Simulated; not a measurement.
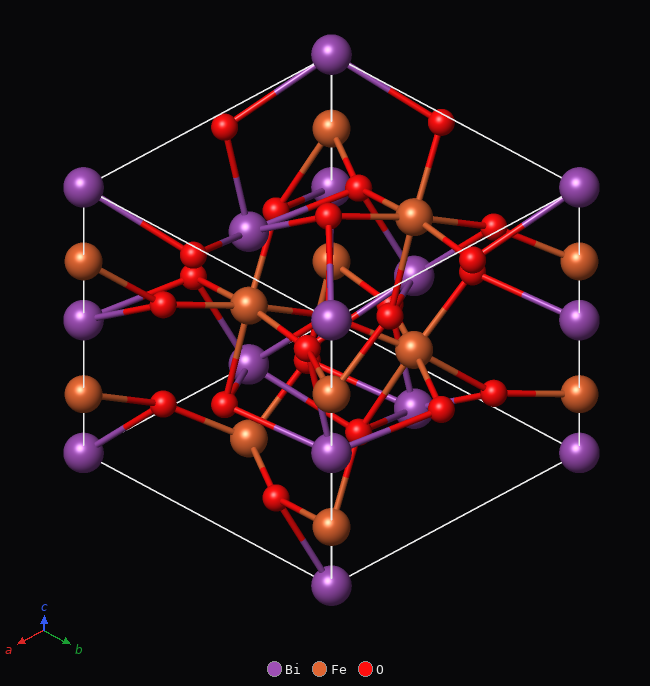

Crystal structure, ball-and-stick style, seen along [111]. The parallelepiped is the conventional unit cell.

The cell is given by a = 5.60 Å, b = 5.60 Å, c = 13.89 Å, α = 90.00°, β = 90.00°, γ = 120.00°.

Sticks mark Bi–O up to 2.78 Å, Fe–O up to 2.45 Å (cut-off distances).

The composition is FeBiO3.

Which Bravais lattice does it have?

Answer. Rhombohedral (trigonal R) lattice; the crystal system is trigonal.

What is the coordination of O?

Answer. Two Bi and two Fe (about 2.3 to 2.5 Å to Bi, 1.9 to 2.1 Å to Fe).

In how many dimensions do the bonds extend?

Answer. The bonds build a three-dimensional framework.

The model is a structure as deposited in the Crystallography Open Database, scaled to 100.5 % of the listed volume; its atoms and cell weren't optimised. An electronic-structure calculation with the program was run on it.

Time and hardware: the run behind this (20 atoms in its input) needed 1.7 min of wall time on 4 threads (processor not recorded). The program was a development build.
